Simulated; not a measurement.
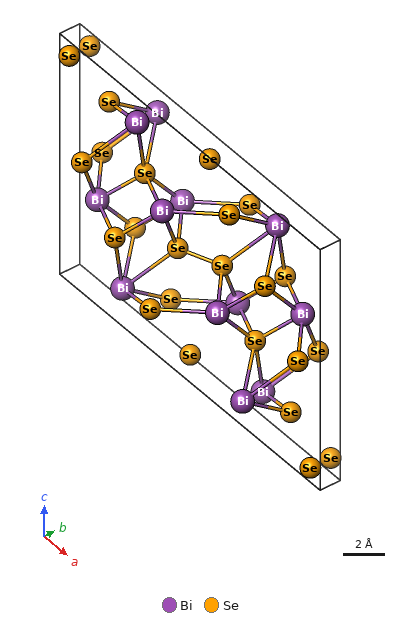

Figure 1. The input geometry (ball-and-stick view of the cell 2 times as large as that of the calculation, set on its symmetry axes, seen slightly off an axis).

**BiSe2: geometry relaxation (part 1 of 3)**

BiSe2 (C2/m, 12 atoms in the cell), computed with DFT, r2SCAN+rVV10, plane waves, PAW, no spin polarisation.

The structure derives from a Materials Project entry. The geometry comes from this level: PBEsol.

### The program's output
```
basis.fft_grid_basis auto: the FFT boxes are laid along the combinations [[1, -1, 0], [0, 1, 0], [1, 0, 1]] of the cell's own vectors, 4.133, 8.578 and 9.608 Å long. The dense box has 36×72×80 points. Along the cell's own vectors, as sized, it would have 72×72×100, 2.50 times as many. Of the 4 symmetry operations that the crystal satisfies within crystal.symmetry.tolerance (time reversal apart; of a slab, those that keep its plane) the dense box along the cell's own vectors carries 4, and the one as laid loses 2 of those. basis.fft_grid_basis: typed keeps the cell's own vectors: state it where this run's energies or levels are differenced outside the engine with another run's, or held beside a run that keeps those vectors. Those combinations have planes normal to reciprocal vector 3, as the cell's own vectors have. Each planar average written beside output.write_density, output.write_potential has a row for each plane of the box: 80. The volumetric files lie along those combinations, not along the cell's own vectors: a cube or XSF file states them, and fields.json those of NumPy files.
Engine: dft, x86_64-unknown-linux-gnu
Pseudopotentials: kind: paw
Pseudopotential: Bi, paw, valence charge 15, recommended cutoff 500 eV (meta_gga), Bi.paw
Pseudopotential: Se, paw, valence charge 16, recommended cutoff 500 eV (meta_gga), Se.paw
Functional definition: r2SCAN+rVV10
  parameter k0 = 0.174
  parameter k1 = 0.065
  parameter a1 = 4.9479
  exchange = r2scan_x(k0 = k0, k1 = k1, a1 = a1)
  correlation = r2scan_c + rvv10(11.95, 0.0093)
Crystal: 12 atoms, lattice volume = 320.906 Å³
Basis set: ecut = 500 eV, 8179 PW (Γ), FFT grids on a1−a2, a2, a1+a3, exchange–correlation on 144×288×320 points (64 copies of the dense FFT grid, shifted against one another)
Bands: 113, of which v1, the nominal top of the filled ones, is band 94 counted from 1 (93 counted from 0)
Symmetry: 4 space group operations
Space group: C2/m (ITA 12), of the structure as read, at distance tolerance 6.8e-5 Å
k-points: 47 of 144
Non-local potential: Bi, projectors of the file, l = 0: 2, l = 1: 2, l = 2: 2, l = 3: 2
Non-local potential: Se, projectors of the file, l = 0: 2, l = 1: 2, l = 2: 3, l = 3: 1
PAW form: soft (Blöchl's): semilocal exchange-correlation on the pseudo side does not see the compensation charge
rVV10 density: all electrons in the spheres
PAW frozen core: Bi, regenerated for the run's functional (the file was generated under x = pbe(κ = 0.804, μ = 0.2195149727645171), c = pbe(β = 0.06672455060314922))
PAW frozen core: Se, regenerated for the run's functional (the file was generated under x = pbe(κ = 0.804, μ = 0.2195149727645171), c = pbe(β = 0.06672455060314922))
PAW one-centre angular grid: Bi, 590 points (default); XC on 160 Gauss nodes
PAW one-centre angular grid: Se, 590 points (default); XC on 160 Gauss nodes
Initial density: superposition of atomic densities (neutral atoms: chi_scale 0, normalization atom), corrected by the library's trained network
Initial wavefunctions: pseudopotential atomic-orbital guess
Functional: x = r2scan, c = r2scan + rvv10(b = 11.95, C = 0.0093); τ floored in thin density (d = 2e-4 eV/Å³)
SCF iter   1: F=—  HF=-93449.545382 eV  |F-HF|=—  |Δ(HF+E_count)|=         —  Δρ=4.49e-3  dr2=9.77e-2  dr2_τ=3.37e-2  ethr=1.77e-3  ⟨swp⟩=6.0  Hψ=20191  notcnv=0  defer=116
preconditioner: auto → Resta (q_TF=auto, 2.496 Å⁻¹)  ε∞=3.8  [insulator: Δε(μ)=1.102 eV  Ē_g=10.156 eV  σ=0.030 eV  W_gap=1.00  n_scr=90 (ndim 8)  ℏωp=17.1 eV  f_vac=0.027  D(μ)=0.00/eV (n_scr^D=0)  ε∞_Penn≈3.8]
SCF iter   2: F=—  HF=-93449.613866 eV  |F-HF|=—  |Δ(HF+E_count)|=   6.85e-2  Δρ=2.44e-3  dr2=2.01e-2  dr2_τ=8.92e-4  ethr=5.20e-5  ⟨swp⟩=2.0  Hψ=9787  notcnv=0  defer=602
SCF iter   3: F=—  HF=-93449.618570 eV  |F-HF|=—  |Δ(HF+E_count)|=   4.70e-3  Δρ=8.16e-4  dr2=1.79e-3  dr2_τ=6.55e-5  ethr=1.07e-5  ⟨swp⟩=2.0  Hψ=6029  notcnv=0  defer=602
SCF iter   4: F=—  HF=-93449.619295 eV  |F-HF|=—  |Δ(HF+E_count)|=   7.26e-4  Δρ=2.32e-4  dr2=1.37e-4  dr2_τ=3.33e-6  ethr=9.54e-7  ⟨swp⟩=2.0  Hψ=8187  notcnv=0  defer=602
SCF iter   5: F=—  HF=-93449.619350 eV  |F-HF|=—  |Δ(HF+E_count)|=   5.46e-5  Δρ=5.67e-5  dr2=1.43e-5  dr2_τ=6.04e-7  ethr=7.27e-8  ⟨swp⟩=2.0  Hψ=9127  notcnv=0  defer=602
SCF iter   6: F=—  HF=-93449.619469 eV  |F-HF|=—  |Δ(HF+E_count)|=   1.19e-4  Δρ=2.03e-5  dr2=1.70e-6  dr2_τ=6.35e-8  ethr=7.62e-9  ⟨swp⟩=2.0  Hψ=9127  notcnv=0  defer=602
SCF iter   7: F=—  HF=-93449.619469 eV  |F-HF|=—  |Δ(HF+E_count)|=   7.98e-7  Δρ=6.80e-6  dr2=2.22e-7  dr2_τ=6.85e-9  ethr=9.06e-10  ⟨swp⟩=2.0  Hψ=9127  notcnv=0  defer=602
SCF iter   8: F=-93449.619469 eV  HF=-93449.619469 eV  |F-HF|=5.01e-8  |Δ(HF+E_count)|=   5.64e-8  Δρ=2.66e-6  dr2=6.27e-8  dr2_τ=1.87e-9  ethr=5.32e-11  ⟨swp⟩=9.0  Hψ=36517  notcnv=0
SCF 1 converged in 8 iterations: F = -93449.619469 eV  dr2 = 6.27e-8
  greatest PAW one-centre occupation: 1.000 electrons in one spin orbital (limit 2), on the Se atom at site 7 (counted from 0), in its partial waves of l = 2
relax step   1: F+E_penalty+E_count = -93449.61946934 eV  Δ(F+E_penalty+E_count) = +0.000e0 eV  max|allowed force component| = 1.898e-1 eV/Å  Δτ_max = 0.0000 Å  P = +0.896 GPa  Ω = 320.906 Å³  (8 SCF iters, dr2 threshold 1.00e-7 eV, accepted)
Crystal: 12 atoms, lattice volume = 342.172 Å³
Basis set: ecut = 500 eV, 8647 PW (Γ), FFT grids on a1−a2, a2, a1+a3, exchange–correlation on 144×288×320 points (64 copies of the dense FFT grid, shifted against one another)
rVV10 density: all electrons in the spheres
Initial density: handed on by an earlier stage of this run
Initial wavefunctions: those handed on with the density
iter 1 solved again at ethr=6.30e-5 eV; its pass at ethr=3.10e-3 eV (dr2=1.19e-1 eV) is discarded
SCF iter   1: F=—  HF=-93448.815440 eV  |F-HF|=—  |Δ(HF+E_count)|=         —  Δρ=5.35e-3  dr2=1.16e-1  dr2_τ=4.05e-1  ethr=6.30e-5  ⟨swp⟩=3.1  Hψ=24331  notcnv=0
preconditioner: auto → Resta (q_TF=auto, 2.469 Å⁻¹)  ε∞=3.8  [insulator: Δε(μ)=1.268 eV  Ē_g=9.941 eV  σ=0.030 eV  W_gap=1.00  n_scr=92 (ndim 8)  ℏωp=16.6 eV  f_vac=0.047  D(μ)=0.00/eV (n_scr^D=0)  ε∞_Penn≈3.8]
SCF iter   2: F=—  HF=-93449.596990 eV  |F-HF|=—  |Δ(HF+E_count)|=   7.82e-1  Δρ=2.57e-3  dr2=2.06e-2  dr2_τ=1.03e-3  ethr=6.16e-5  ⟨swp⟩=4.0  Hψ=9788  notcnv=0  defer=1
SCF iter   3: F=—  HF=-93449.597747 eV  |F-HF|=—  |Δ(HF+E_count)|=   7.57e-4  Δρ=1.30e-3  dr2=4.68e-3  dr2_τ=1.63e-4  ethr=1.10e-5  ⟨swp⟩=2.8  Hψ=9855  notcnv=0  defer=11
SCF iter   4: F=—  HF=-93449.599398 eV  |F-HF|=—  |Δ(HF+E_count)|=   1.65e-3  Δρ=2.82e-4  dr2=3.27e-4  dr2_τ=1.25e-5  ethr=2.49e-6  ⟨swp⟩=2.0  Hψ=9867  notcnv=0  defer=11
SCF iter   5: F=—  HF=-93449.599583 eV  |F-HF|=—  |Δ(HF+E_count)|=   1.85e-4  Δρ=1.38e-4  dr2=7.03e-5  dr2_τ=1.58e-6  ethr=1.74e-7  ⟨swp⟩=2.0  Hψ=9718  notcnv=0  defer=11
SCF iter   6: F=—  HF=-93449.599608 eV  |F-HF|=—  |Δ(HF+E_count)|=   2.48e-5  Δρ=3.72e-5  dr2=7.96e-6  dr2_τ=2.46e-7  ethr=3.74e-8  ⟨swp⟩=2.0  Hψ=8684  notcnv=0  defer=11
SCF iter   7: F=—  HF=-93449.599608 eV  |F-HF|=—  |Δ(HF+E_count)|=   3.72e-7  Δρ=1.50e-5  dr2=1.41e-6  dr2_τ=4.55e-8  ethr=6.38e-10  ⟨swp⟩=10.0  Hψ=46720  notcnv=0
SCF iter   8: F=-93449.599608 eV  HF=-93449.599608 eV  |F-HF|=6.94e-9  |Δ(HF+E_count)|=   2.14e-7  Δρ=5.01e-6  dr2=1.14e-7  dr2_τ=2.83e-9  ethr=6.38e-10  ⟨swp⟩=9.1  Hψ=42446  notcnv=0
SCF 2 converged in 8 iterations: F = -93449.599608 eV  dr2 = 1.14e-7
[... from here on the iterations of each SCF are left out, up to the last one ...]
relax step   2: F+E_penalty+E_count = -93449.59960836 eV  Δ(F+E_penalty+E_count) = +1.986e-2 eV  max|allowed force component| = 2.036e-1 eV/Å  Δτ_max = 0.0966 Å  P = -1.065 GPa  Ω = 342.172 Å³  energy of the carried Pulay correction = -1.993e-3 eV  (8 SCF iters, dr2 threshold 1.20e-6 eV, rejected (line search))
Crystal: 12 atoms, lattice volume = 330.340 Å³
Basis set: ecut = 500 eV, 8425 PW (Γ), FFT grids on a1−a2, a2, a1+a3, exchange–correlation on 144×288×320 points (64 copies of the dense FFT grid, shifted against one another)
rVV10 density: all electrons in the spheres
preconditioner: auto → Resta (q_TF=auto, 2.484 Å⁻¹)  ε∞=3.8  [insulator: Δε(μ)=1.101 eV  Ē_g=10.060 eV  σ=0.030 eV  W_gap=1.00  n_scr=90 (ndim 8)  ℏωp=16.8 eV  f_vac=0.032  D(μ)=0.00/eV (n_scr^D=0)  ε∞_Penn≈3.8]
SCF 3 converged in 11 iterations: F = -93449.667281 eV  dr2 = 3.63e-11
relax step   3: F+E_penalty+E_count = -93449.66728077 eV  Δ(F+E_penalty+E_count) = -4.781e-2 eV  max|allowed force component| = 7.890e-2 eV/Å  Δτ_max = 0.0340 Å  P = -0.042 GPa  Ω = 330.340 Å³  energy of the carried Pulay correction = -9.003e-4 eV  (11 SCF iters, accepted)
Crystal: 12 atoms, lattice volume = 332.675 Å³
Basis set: ecut = 500 eV, 8457 PW (Γ), FFT grids on a1−a2, a2, a1+a3, exchange–correlation on 144×288×320 points (64 copies of the dense FFT grid, shifted against one another)
rVV10 density: all electrons in the spheres
preconditioner: auto → Resta (q_TF=auto, 2.481 Å⁻¹)  ε∞=3.8  [insulator: Δε(μ)=1.199 eV  Ē_g=10.075 eV  σ=0.030 eV  W_gap=1.00  n_scr=90 (ndim 8)  ℏωp=16.8 eV  f_vac=0.038  D(μ)=0.00/eV (n_scr^D=0)  ε∞_Penn≈3.8]
SCF 4 converged in 7 iterations: F = -93449.669415 eV  dr2 = 2.83e-7
relax step   4: F+E_penalty+E_count = -93449.66941476 eV  Δ(F+E_penalty+E_count) = -2.134e-3 eV  max|allowed force component| = 1.697e-1 eV/Å  Δτ_max = 0.0572 Å  P = +0.434 GPa  Ω = 332.675 Å³  energy of the carried Pulay correction = -1.119e-3 eV  (7 SCF iters, dr2 threshold 3.89e-7 eV, accepted)
Crystal: 12 atoms, lattice volume = 332.934 Å³
Basis set: ecut = 500 eV, 8465 PW (Γ), FFT grids on a1−a2, a2, a1+a3, exchange–correlation on 144×288×320 points (64 copies of the dense FFT grid, shifted against one another)
rVV10 density: all electrons in the spheres
preconditioner: auto → Resta (q_TF=auto, 2.480 Å⁻¹)  ε∞=3.8  [insulator: Δε(μ)=1.161 eV  Ē_g=10.058 eV  σ=0.030 eV  W_gap=1.00  n_scr=90 (ndim 8)  ℏωp=16.8 eV  f_vac=0.037  D(μ)=0.00/eV (n_scr^D=0)  ε∞_Penn≈3.8]
SCF 5 converged in 5 iterations: F = -93449.675043 eV  dr2 = 8.79e-7
relax step   5: F+E_penalty+E_count = -93449.67504269 eV  Δ(F+E_penalty+E_count) = -5.628e-3 eV  max|allowed force component| = 3.085e-2 eV/Å  Δτ_max = 0.0168 Å  P = +0.058 GPa  Ω = 332.934 Å³  energy of the carried Pulay correction = -1.143e-3 eV  (5 SCF iters, dr2 threshold 1.20e-6 eV, accepted)
Crystal: 12 atoms, lattice volume = 333.680 Å³
Basis set: ecut = 500 eV, 8475 PW (Γ), FFT grids on a1−a2, a2, a1+a3, exchange–correlation on 144×288×320 points (64 copies of the dense FFT grid, shifted against one another)
rVV10 density: all electrons in the spheres
preconditioner: auto → Resta (q_TF=auto, 2.479 Å⁻¹)  ε∞=3.8  [insulator: Δε(μ)=1.164 eV  Ē_g=10.046 eV  σ=0.030 eV  W_gap=1.00  n_scr=90 (ndim 8)  ℏωp=16.8 eV  f_vac=0.037  D(μ)=0.00/eV (n_scr^D=0)  ε∞_Penn≈3.8]
SCF 6 converged in 7 iterations: F = -93449.675848 eV  dr2 = 1.98e-8
relax step   6: F+E_penalty+E_count = -93449.67584780 eV  Δ(F+E_penalty+E_count) = -8.051e-4 eV  max|allowed force component| = 1.322e-2 eV/Å  Δτ_max = 0.0223 Å  P = +0.012 GPa  Ω = 333.680 Å³  energy of the carried Pulay correction = -1.213e-3 eV  (7 SCF iters, dr2 threshold 5.95e-8 eV, accepted)
Crystal: 12 atoms, lattice volume = 333.769 Å³
Basis set: ecut = 500 eV, 8479 PW (Γ), FFT grids on a1−a2, a2, a1+a3, exchange–correlation on 144×288×320 points (64 copies of the dense FFT grid, shifted against one another)
rVV10 density: all electrons in the spheres
preconditioner: auto → Resta (q_TF=auto, 2.479 Å⁻¹)  ε∞=3.8  [insulator: Δε(μ)=1.176 eV  Ē_g=10.048 eV  σ=0.030 eV  W_gap=1.00  n_scr=90 (ndim 8)  ℏωp=16.8 eV  f_vac=0.037  D(μ)=0.00/eV (n_scr^D=0)  ε∞_Penn≈3.8]
SCF 7 converged in 6 iterations: F = -93449.675964 eV  dr2 = 3.61e-9
relax step   7: F+E_penalty+E_count = -93449.67596353 eV  Δ(F+E_penalty+E_count) = -1.157e-4 eV  max|allowed force component| = 4.366e-3 eV/Å  Δτ_max = 0.0021 Å  P = -0.000 GPa  Ω = 333.769 Å³  energy of the carried Pulay correction = -1.221e-3 eV  (6 SCF iters, dr2 threshold 1.09e-8 eV, accepted)
Basis set: ecut = 500 eV, 8479 PW (Γ), FFT grids on a1−a2, a2, a1+a3, exchange–correlation on 144×288×324 points (64 copies of the dense FFT grid, shifted against one another)
rVV10 density: all electrons in the spheres
Initial wavefunctions: pseudopotential atomic-orbital guess (no wavefunctions were taken with the density)
iter 1 solved again at ethr=9.51e-9 eV; its pass at ethr=3.10e-3 eV (dr2=1.79e-5 eV) is discarded
SCF iter   1: F=—  HF=-93449.676790 eV  |F-HF|=—  |Δ(HF+E_count)|=         —  Δρ=1.29e-4  dr2=1.42e-6  dr2_τ=3.88e-6  ethr=9.51e-9  ⟨swp⟩=4.8  Hψ=39118  notcnv=0
preconditioner: auto → Resta (q_TF=auto, 2.479 Å⁻¹)  ε∞=3.8  [insulator: Δε(μ)=1.175 eV  Ē_g=10.048 eV  σ=0.030 eV  W_gap=1.00  n_scr=90 (ndim 8)  ℏωp=16.8 eV  f_vac=0.037  D(μ)=0.00/eV (n_scr^D=0)  ε∞_Penn≈3.8]
SCF iter   2: F=—  HF=-93449.677342 eV  |F-HF|=—  |Δ(HF+E_count)|=   5.52e-4  Δρ=6.52e-5  dr2=3.59e-7  dr2_τ=7.19e-6  ethr=7.55e-10  ⟨swp⟩=2.0  Hψ=7785  notcnv=0
SCF iter   3: F=—  HF=-93449.677392 eV  |F-HF|=—  |Δ(HF+E_count)|=   4.99e-5  Δρ=3.92e-6  dr2=8.51e-9  dr2_τ=2.03e-8  ethr=1.91e-10  ⟨swp⟩=2.0  Hψ=7759  notcnv=0
SCF iter   4: F=—  HF=-93449.677392 eV  |F-HF|=—  |Δ(HF+E_count)|=   1.75e-7  Δρ=6.21e-7  dr2=1.08e-9  dr2_τ=1.32e-10  ethr=4.53e-12  ⟨swp⟩=2.0  Hψ=9465  notcnv=0
SCF iter   5: F=—  HF=-93449.677392 eV  |F-HF|=—  |Δ(HF+E_count)|=  7.28e-10  Δρ=2.15e-7  dr2=2.34e-10  dr2_τ=1.51e-11  ethr=1.00e-12  ⟨swp⟩=2.0  Hψ=9729  notcnv=0
SCF iter   6: F=-93449.677392 eV  HF=-93449.677392 eV  |F-HF|=2.91e-11  |Δ(HF+E_count)|=  2.91e-11  Δρ=5.85e-8  dr2=1.68e-11  dr2_τ=8.44e-13  ethr=1.00e-12  ⟨swp⟩=7.0  Hψ=25902  notcnv=0
SCF 8 converged in 6 iterations: F = -93449.677392 eV  dr2 = 1.68e-11
relax step   8: F+E_penalty+E_count = -93449.67739187 eV  Δ(F+E_penalty+E_count) = -1.428e-3 eV  max|allowed force component| = 4.326e-3 eV/Å  Δτ_max = 0.0000 Å  P = +0.004 GPa  Ω = 333.769 Å³  stress off target by 2.34e-2 GPa  SCF on the basis re-selected at this cell (its energy is not comparable with the rows above)  (6 SCF iters)
```

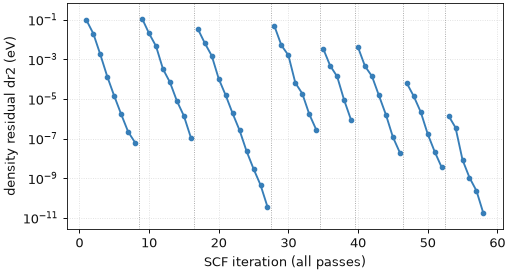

Figure 2. Convergence of the self-consistent field: density residual dr2 against the SCF iteration. The dotted lines part the SCF passes of the relaxation: geometry steps, rejected trials and re-solves on a re-selected basis. The 8 passes take 5 to 11 iterations each, 58 in all.

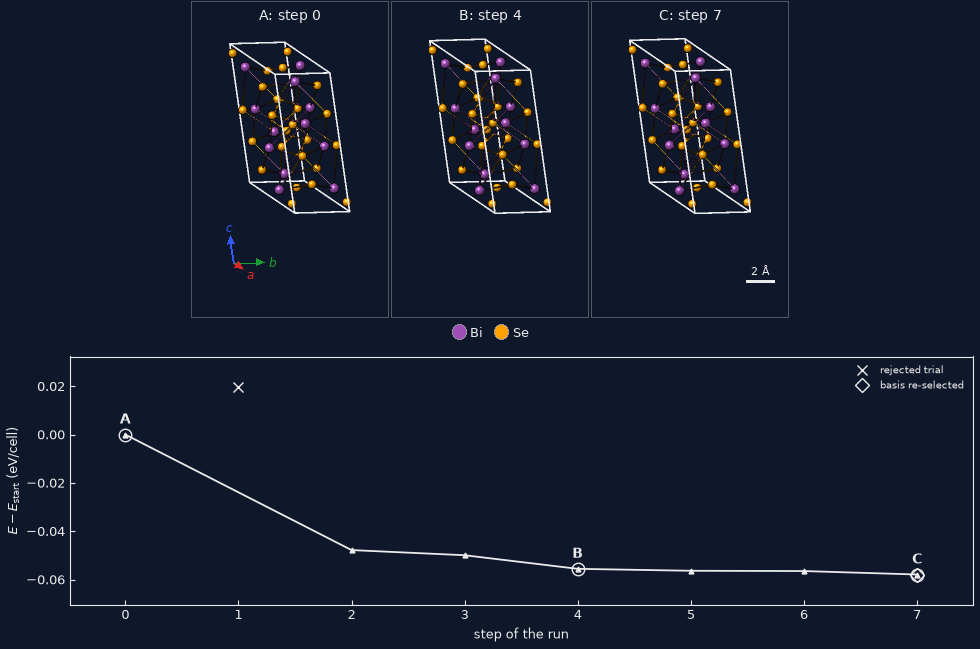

Figure 3. Frames of the relaxation (ball-and-stick view of the cell 2 times as large as that of the calculation, set on its symmetry axes, seen slightly off an axis) above the curves, on which the letters mark them (the first geometry is step 0 here and step 1 in the log).

Cost: the r2SCAN+rVV10 relaxation behind this (12 atoms in its input) took 5 min on 4 threads of Intel Xeon Platinum 8581C (Emerald Rapids), with a peak memory of 3.1 GiB. Launch command: `dft run input.yaml --threads 4 --pin off --max-ram 4608MiB --backend cpu --events-out ev --progress --plain --runs-dir out`. The host was shared, so the time is rough. The program was a development build.
